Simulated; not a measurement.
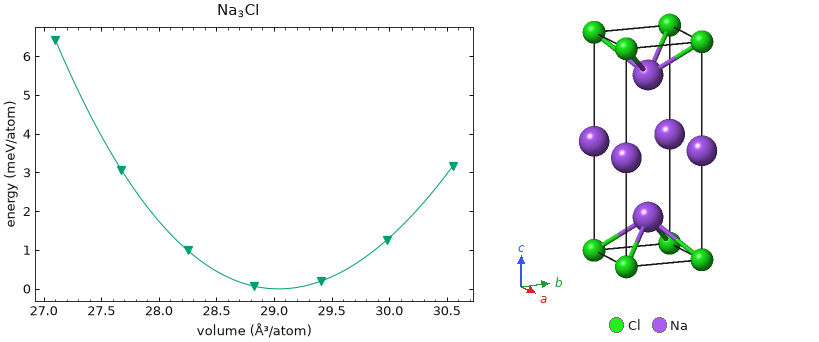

The picture above shows the energy against volume for Na₃Cl, space group P4/mmm (No. 123). The conventional cell is drawn beside the plot.

Starting cell:
```yaml
crystal:
  lattice:
    - [3.48642, 0.00000, 0.00000]
    - [0.00000, 3.48642, 0.00000]
    - [0.00000, 0.00000, 9.48697]
  atoms:
    - { symbol: Cl, position: [0.00000, 0.00000, 0.00000] }
    - { symbol: Na, position: [0.50000, 0.50000, 0.17433] }
    - { symbol: Na, position: [0.50000, 0.50000, 0.82567] }
    - { symbol: Na, position: [0.00000, 0.00000, 0.50000] }
```

How it was computed, with an electronic-structure code: plane-wave DFT, no spin polarisation; energies at scaled volumes of the given cell, shape and fractions fixed, counted from the fit's minimum, third-order Birch-Murnaghan fit. Level: PBEsol.

k mesh 8×8×3; occupations Fermi–Dirac; smearing width 0.05 eV; potentials built-in PAW; wave cutoff 420 eV; density cutoff 1680 eV.

From this curve and the settings, what does the calculation give for the pressure at the same points?

The pressure falls from 1.13 GPa at volume 27.10 Å³/atom to −0.64 GPa at 30.56 Å³/atom, and changes sign near 29.04 Å³/atom.

```json
{"volume (Å³/atom)": "27.10", "pressure (GPa)": "1.13"}
{"volume (Å³/atom)": "27.68", "pressure (GPa)": "0.75"}
{"volume (Å³/atom)": "28.25", "pressure (GPa)": "0.41"}
{"volume (Å³/atom)": "28.83", "pressure (GPa)": "0.10"}
{"volume (Å³/atom)": "29.41", "pressure (GPa)": "-0.17"}
{"volume (Å³/atom)": "29.98", "pressure (GPa)": "-0.42"}
{"volume (Å³/atom)": "30.56", "pressure (GPa)": "-0.64"}
```

Limits of the calculation: the atomic fractions, and in a volume scan the shape, are frozen while scaling, which makes layered, chain and framework solids too stiff.

Cost: a run of the PBEsol equation of state behind this (4 atoms in its input) took 17 s of wall time on one thread of Intel Xeon at 2.3 GHz. The host was shared with other jobs. The program was a development build.
